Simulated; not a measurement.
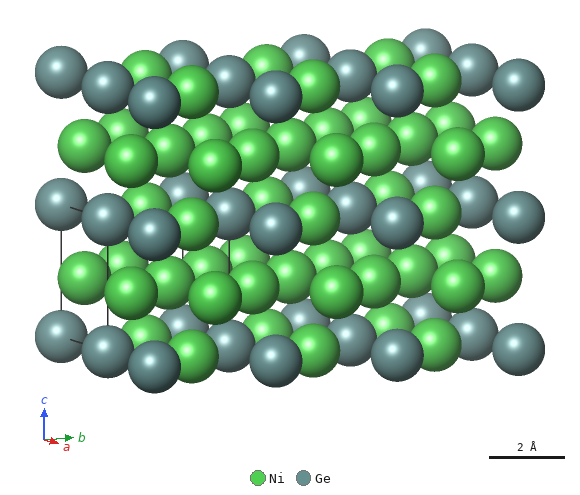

This is the input geometry for a relaxation of crystalline Ni$_{3}$Ge (set up in P4/mmm). A spheres-only model of the cell of the calculation, repeated 2 × 3 × 2 with one cell outlined, seen slightly off an axis.

Case: biaxial strain in the a-b plane of -1.5 %; c and atoms relaxed.

The calculation used an electronic-structure code, DFT r2SCAN, scalar-relativistic, plane waves, PAW.

The input:
```yaml
crystal:
  lattice:
    - [3.4796276402, 0.0, 0.0]
    - [0.0, 3.4796276402, 0.0]
    - [0.0, 0.0, 3.5644104456]
  atoms:
    - { symbol: Ni, position: [0.5, 0.0, 0.5] }
    - { symbol: Ni, position: [0.0, 0.5, 0.5] }
    - { symbol: Ni, position: [0.5, 0.5, 0.0] }
    - { symbol: Ge, position: [0.0, 0.0, 0.0] }
basis:
  ecutwfc: 500
kpoints:
  mp_grid: { grid: [14, 14, 14] }
hamiltonian:
  xc: r2scan
scf:
  occupations: { method: gaussian, width: 0.1 }
output:
  forces: true
  stress: true
  eigenvalues: true
relax:
  adjacent_minimum: "off"
  f_tol: 0.008
  max_steps: 40
  cell: { stress_tol: 0.015, fix: [a, b, gamma] }
```

Launched with:
```bash
dft run input.yaml --threads 1 --pin off --max-ram 2560MiB --backend cpu --events-out ev --progress --plain --runs-dir out
```

What does the optimiser find from here?

Answer. After 3 accepted moves (4 points after the start) the energy has fallen by 0.5 meV per atom. All forces vanish by symmetry, so only the cell relaxes. The pressure goes from 4.86 to 3.32 GPa. At 1 point the geometry stayed and the basis and grid were re-selected for the new cell (energy shift of 0.1 meV per atom at most each time). No atom moves by more than 0.005 Å relative to the cell. Cell: a = b unchanged at 3.480 Å, c 3.564 → 3.588 Å (+0.7 %). Volume +0.7 %. Among the contacts that change: Ni1–Ni3 2.491 → 2.499 Å, Ni1–Ge4 2.491 → 2.499 Å. The space group stays P4/mmm (No. 123). The run took 2.5 min on 1 thread of Intel(R) Xeon(R) 6975P-C (Granite Rapids), with other jobs on the host, peak memory 0.86 GiB.

History of the run:

| step | E − E(0), meV/atom | pressure, GPa | volume, Å³/atom | note |
| --- | --- | --- | --- | --- |
| 0 | 0.00 | 4.86 | 10.789 |  |
| 1 | -0.34 | 4.10 | 10.824 |  |
| 2 | -0.43 | 3.33 | 10.861 |  |
| 3 | -0.43 | 3.32 | 10.862 |  |
| 4 | -0.51 | 3.32 | 10.862 | same geometry, new basis |
